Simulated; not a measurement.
System: MnV, space group Pm-3m (No. 221).

Input file:
```
crystal:
  lattice:
    - [2.830889726, 0.0, 0.0]
    - [0.0, 2.830889726, 0.0]
    - [0.0, 0.0, 2.830889726]
  atoms:
    - { symbol: Mn, position: [0.0, 0.0, 0.0] }
    - { symbol: V, position: [0.5, 0.5, 0.5] }
basis:
  ecutwfc: 420
kpoints:
  mp_grid: { grid: [14, 14, 14] }
hamiltonian:
  xc: pbesol
scf:
  occupations: { method: fermi_dirac, width: 0.15 }
output:
  forces: true
  stress: true
  eigenvalues: true
elastic:
  mode: relaxed_ion
  amplitude: 0.005
```

Launched with:
```bash
dft run input.yaml --threads 1 --pin off --max-ram 3072MiB --backend cpu --events-out ev --progress --plain --runs-dir out
```

Method: elastic stress-strain coefficients at zero temperature from small strains of the given cell, Voigt order xx yy zz yz xz xy, Cartesian axes of the cell vectors; plane waves with PAW datasets, Γ-centred k mesh. Level: PBEsol, no spin polarisation.

wave cutoff 420 eV; k mesh 14×14×14; occupations Fermi–Dirac; smearing width 0.15 eV; ions relaxed; strain amplitude 0.005.

What does the calculation give for the sound velocities against the direction of travel in the xy and xz planes, from the elastic constants and the density?

Along x the longitudinal wave runs at 8.23 km/s and the transverse ones at 3.51 and 3.51 km/s, the same along y and z; along x + y they run at 7.45, 4.96 and 3.51 km/s (density 7.75 g/cm³). Over all directions E runs from 257 to 464 GPa, a ratio of 1.81. E is 464 GPa along x, y and z alike, and 257 GPa along the body diagonal x + y + z. The Hill averages are K = 271 GPa and G = 127 GPa, Poisson's ratio 0.30; K/G = 2.14, above Pugh's empirical 1.75, a sign of ductile behaviour in a metal.

Stiffness matrix C (GPa), Voigt order:
```
       xx     yy     zz    yz    xz    xy
xx  525.3  143.5  143.5   0.0   0.0   0.0
yy  143.5  525.3  143.5   0.0   0.0   0.0
zz  143.5  143.5  525.3   0.0   0.0   0.0
yz    0.0    0.0    0.0  95.7   0.0   0.0
xz    0.0    0.0    0.0   0.0  95.7   0.0
xy    0.0    0.0    0.0   0.0   0.0  95.7
```

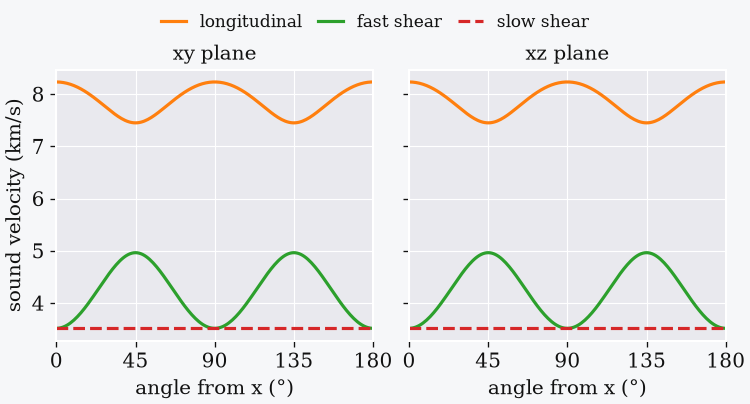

Keep in mind: metal sensitive to the k mesh; no spin polarisation, a magnetic state may lie lower.

The PBEsol elastic-constant run behind this (2 atoms in its input) took 76 s of wall time on one thread of Arm Neoverse V1, with a peak memory of 0.48 GiB. The host was shared, so the time is rough. The program was a development build.
